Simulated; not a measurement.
Read the following structure.

```
Cs Pb F
1.0
     4.17256    0.00000    0.00000
     0.00000    4.17256    0.00000
     0.00000    0.00000    4.17256
Cs Pb F
1 1 3
Direct
  0.50000 0.50000 0.50000
  0.00000 0.00000 0.00000
  0.50000 0.00000 0.00000
  0.00000 0.50000 0.00000
  0.00000 0.00000 0.50000
```

Question: What would you see if this were drawn?

Answer: The solid is CsPbF$_{3}$. It belongs to space group Pm-3m (No. 221) and has a primitive cubic lattice. It belongs to the family called cubic perovskite. Atoms per cell: 5 (1 Cs, 1 Pb, 3 F). The polyhedra are PbF6 octahedra; they share corners. Around each Cs lie twelve F in a cuboctahedral arrangement at 2.95 Å. Pb is linked to six F in an octahedral arrangement at 2.09 Å. The F atoms are each bonded to four Cs and two Pb in a distorted octahedral arrangement (2.95 Å to Cs, 2.09 Å to Pb). The bonds build a three-dimensional framework.

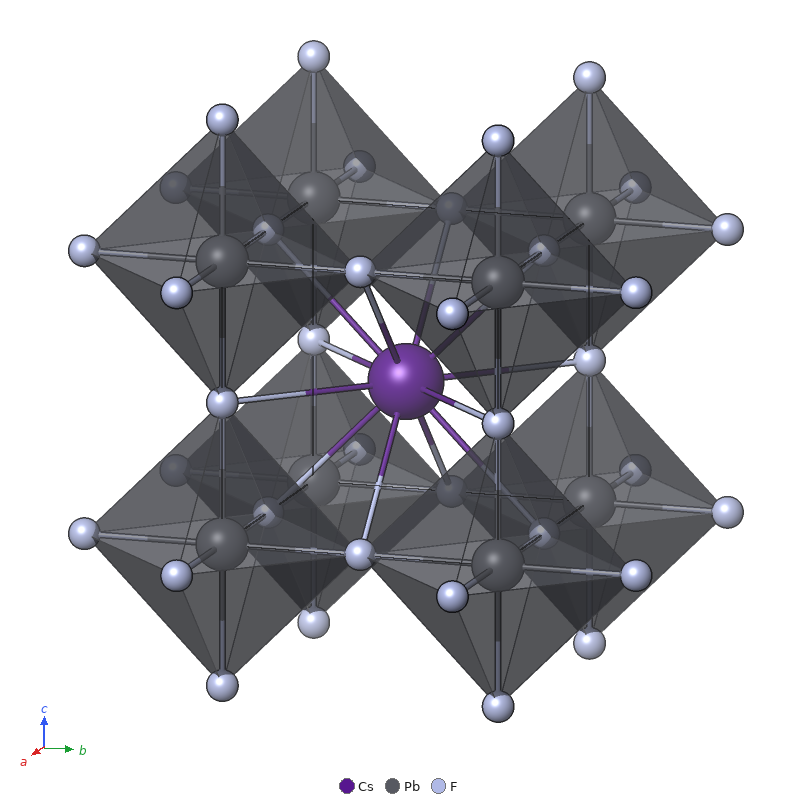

Polyhedral model, viewed slightly off an axis. One conventional unit cell is outlined, and atoms on its boundary appear in each equivalent place. Some neighbours outside the box are added. Colours: caesium purple, lead dark grey, fluorine light blue.

Starting structure: a structure as deposited in the Crystallography Open Database. It was relaxed with DFT PBE, scalar-relativistic, plane waves, PAW under a constraint or pressure on the cell, so some stress remains.

At this level of theory the cell isn't at rest (compressed, at 60 GPa), so its distances can differ from those at equilibrium, the more so the softer the solid.

Time and hardware: the run behind this (5 atoms in its input) needed 25 s on one thread of Arm Neoverse V1, with a peak memory of 0.37 GiB. Command: `dft run input.yaml --threads 1 --pin off --max-ram 2560MiB --backend cpu --events-out ev --progress --plain --runs-dir out`. The host was shared, so the time is rough. The program was a development build.
